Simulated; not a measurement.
SnO$_{2}$: several calculations on one system

**1. Relaxation**

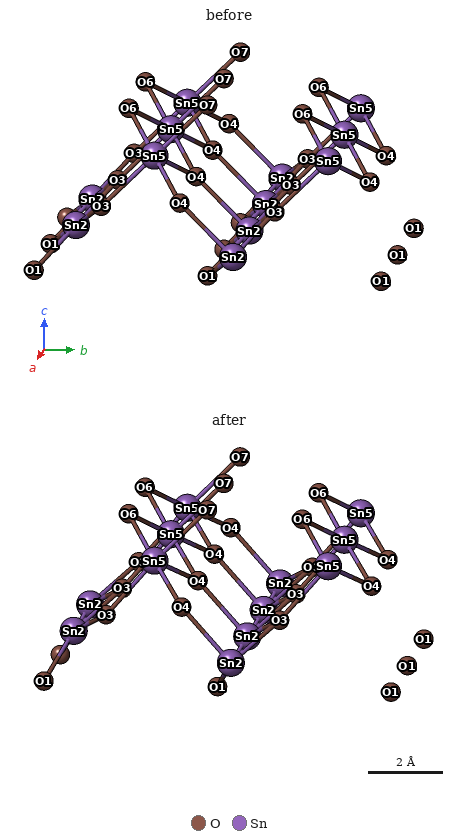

The structure of a slab of composition SnO2 (cut from the P4_2/mnm phase) before (top) and after (bottom) a relaxation, at one scale.

The picture is a ball-and-stick view of the atoms within 5.8 Å of the atom that moves most (axes of the 2 × 2 repeat of the cell, outlined in the plane, without the vacuum (origin shifted)), seen from a free direction.

Case: (1 0 0) slab, atoms relaxed. The slab is the (1 0 0) face of SnO2.

Method: DFT PBEsol, scalar-relativistic, plane waves, PAW. Set-up: plane-wave cutoff 420 eV; k-point mesh 8 × 6 × 1; occupations gaussian; smearing width 0.05 eV; no spin polarisation; dipole correction; atoms relaxed in a fixed cell; force threshold 0.02 eV/Å; at most 60 steps.

What changed between the two?

Answer. The largest moves, 0.31 Å, are those of O1 and O21. O1 goes at 61° to the normal (−c side). By element the largest moves are O 0.31 Å, Sn 0.07 Å. The cell doesn't change. Near-neighbour distances that change, for instance: Sn2–O3 2.070 → 2.134 Å, O1–Sn2 2.070 → 2.009 Å, Sn2–O4 2.066 → 2.031 Å, O3–Sn5 2.066 → 2.045 Å. Among the angles between lasting bonds that change: O1–Sn2–O3 180.0° → 164.9°, O1–Sn2–O4 90.0° → 101.2°, Sn2–O1–Sn2 101.7° → 106.2°. Over 4 geometry steps the energy falls by 0.555 eV per cell of the calculation. Largest force component: 2.3 eV/Å at the start, 0.015 eV/Å at the end.

**2. Relaxation**

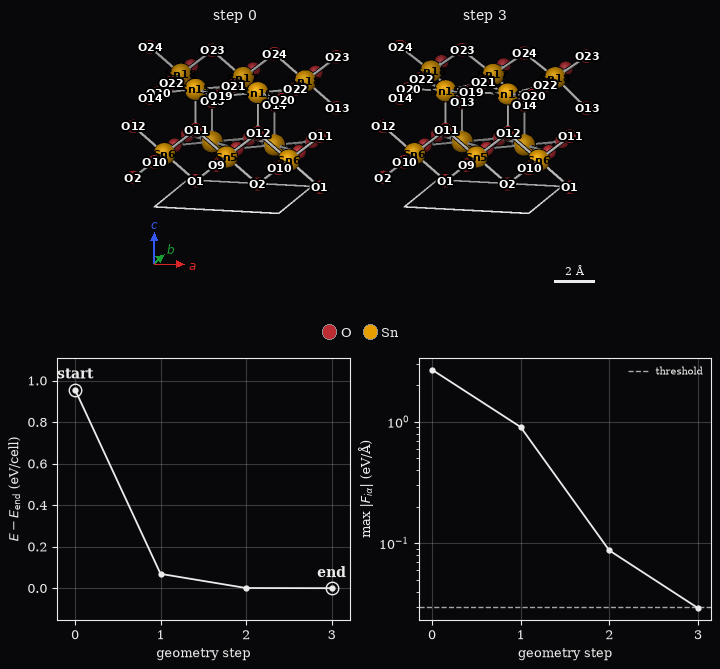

First and last geometry of a constrained relaxation of a slab of composition SnO$_{2}$ (cut from the P4_2/mnm phase), with the history of the run. The picture is a ball-and-stick view of the cell of the calculation, outlined in the plane, without the vacuum (origin shifted), seen slightly off an axis.

Case: clean slab, lower planes held. The slab is the (1 1 0) face of SnO2. 12 atoms are held fixed.

Method: DFT PBE+D3(BJ), scalar-relativistic, plane waves, PAW. (plane-wave cutoff 420 eV; k-point mesh 3 × 2 × 1; occupations gaussian; smearing width 0.05 eV; no spin polarisation; dipole correction; atoms relaxed in a fixed cell; force threshold 0.03 eV/Å; at most 70 steps)

Read the history and describe the run.

It converged. The largest moves, 0.21 Å, are those of O atoms. By element the largest moves are O 0.21 Å, Sn 0.16 Å. The cell doesn't change. Near-neighbour distances that change, for instance: O–Sn 2.082 → 2.195 Å, O–Sn 2.082 → 2.002 Å, O–Sn 2.076 → 2.130 Å, O–Sn 2.082 → 2.066 Å. Among the angles between lasting bonds that change: O–Sn–O 180.0° → 165.1°, O–Sn–O 90.0° → 97.5°, O–Sn–O 101.7° → 94.7°. Over 3 geometry steps the energy falls by 0.957 eV per cell of the calculation. The largest force component left free by the constraints goes from 2.7 to 0.029 eV/Å.

**3. A change**

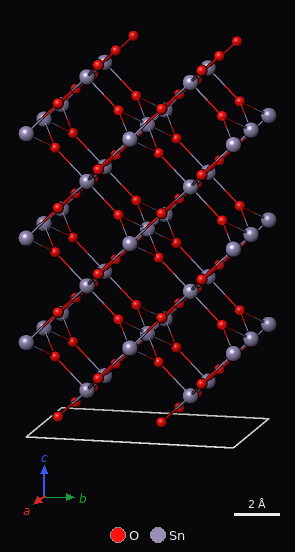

Reference structure: a (1 0 0) slab of SnO2 as cut from the relaxed bulk. A ball-and-stick model of the 2 × 2 repeat of the cell, outlined in the plane, without the vacuum, seen slightly off an axis.

The calculation used DFT PBEsol, scalar-relativistic, plane waves, PAW. Settings: plane-wave cutoff 420 eV; occupations gaussian; no spin polarisation. The k-mesh is chosen for each cell (6×6×8, 8×6×1). Smearing widths differ between the runs.

Now this is done to it. The atoms of the slab are relaxed at the bulk's in-plane cell.

What does the calculation give for the changed structure?

The surface energy (mean of the two faces) falls from 1.57 to 1.28 J/m². The top spacing, between the O and Sn planes, goes from 0.92 to 1.05 Å (+13.8 %), the bottom one (O to Sn) from 0.92 to 1.05 Å (+13.8 %). The cell doesn't change. The largest moves relative to the structure's centre, 0.31 Å, are those of O atoms. By element the largest moves are O 0.31 Å, Sn 0.07 Å. Near-neighbour distances before and after: O–Sn 2.069 → 2.009 to 2.134 Å.

Drawn alike, the variant:

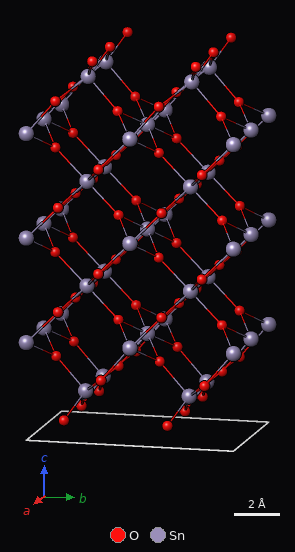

Wall time of the runs, where recorded: PBE+D3(BJ) relaxation (24 atoms), 55 s on 4 threads; PBEsol single point (2 runs, 6 to 21 atoms), 6 s to 2.9 min each on 2 to 4 threads; PBEsol relaxation (21 atoms), 13 min on 2 threads. They ran on various Arm Neoverse and Intel Xeon processors. Launch command of the longest: `dft run input.yaml --threads 2 --pin off --max-ram 5120MiB --backend cpu --events-out ev --progress --plain --runs-dir out`. The times give a sense of scale, and aren't a controlled comparison. The hosts were shared, so the times are rough. The program was a development build.
